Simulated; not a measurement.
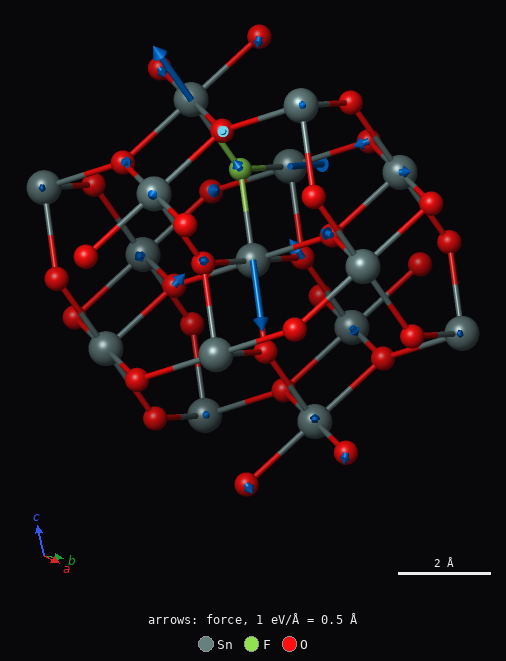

Starting geometry of a defect cell of composition Sn16O31F with the computed forces as blue arrows. The picture is a ball-and-stick view of the atoms within 5.0 Å of the atom that moves most (axes of the cell of the calculation (origin shifted)), seen slightly off an axis.

Case: F on a O site (f), charge +0, atoms relaxed at the host's cell.

These are results of DFT PBE, scalar-relativistic, plane waves, PAW, not measurements. (plane-wave cutoff 420 eV; k-point mesh 2 × 2 × 2; occupations gaussian; smearing width 0.01 eV; mesh shifted by (0.5, 0.5, 0.5); collinear spin; atoms relaxed in a fixed cell; force threshold 0.025 eV/Å; at most 45 steps)

**Is this structure relaxed? If not, where do the atoms go?**

It isn't relaxed: the largest force vector, on Sn atoms, is 3.29 eV/Å. The final displacements follow the starting forces only in part (cosine between the two patterns 0.74). The largest moves, 0.15 Å, are those of Sn atoms. Largest moves by element: Sn 0.15 Å, O 0.09 Å, F 0.01 Å. The cell doesn't change. Among the contacts that change: F–Sn 2.089 → 2.239 Å, F–Sn 2.093 → 2.220 Å, O–Sn 2.089 → 2.036 Å, O–Sn 2.089 → 2.061 Å. Among the angles between lasting bonds that change: Sn–O–Sn 101.6° → 110.8°, O–Sn–O 180.0° → 171.3°, O–Sn–O 101.6° → 108.0°. The energy falls by 0.754 eV per cell of the calculation in 3 accepted moves (4 points after the start). Largest force component: 2.6 eV/Å at the start, 0.017 eV/Å at the end. 1 step only repeated the SCF at the same geometry. Cost: 11 min on 4 threads of Arm Neoverse N1, on a shared host, peak memory 3.3 GiB.
